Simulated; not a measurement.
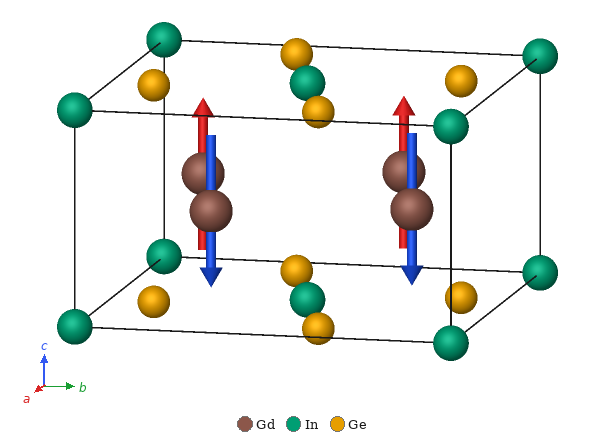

The figure gives a spheres-only picture of the atoms, viewed slightly off an axis. Atoms at the boundary of the simulation cell (the box) are drawn once for each face, edge or corner they touch. Arrows are the site magnetic moments above 0.25 μB; longer means larger, and red and blue are up and down (without spin-orbit coupling the axis itself is arbitrary).

This is the state reached for Gd$_{2}$InGe$_{2}$. Computational set-up: DFT r2SCAN, scalar-relativistic, plane waves, PAW, plane waves up to 500 eV, k-points on a 4×4×6 grid, Gaussian smearing of 0.05 eV, collinear spins.

> Name the magnetic order and give the moments.

Antiferromagnetic (within this cell). Site moments: 2 Gd +7.1 μB and 2 Gd −7.1 μB. The net spin moment of the whole cell is 0.0 μB.

Source of the structure: a measured structure from the Crystallography Open Database. It was relaxed at fixed volume with the program, DFT r2SCAN, scalar-relativistic, plane waves, PAW.

Cost: the r2SCAN fixed-volume relaxation behind this (10 atoms in its input) needed 74 s of wall time on 4 threads of AMD EPYC 9R45 (Zen 5), with a peak memory of 2.6 GiB. The host was shared, and the program was a development build.
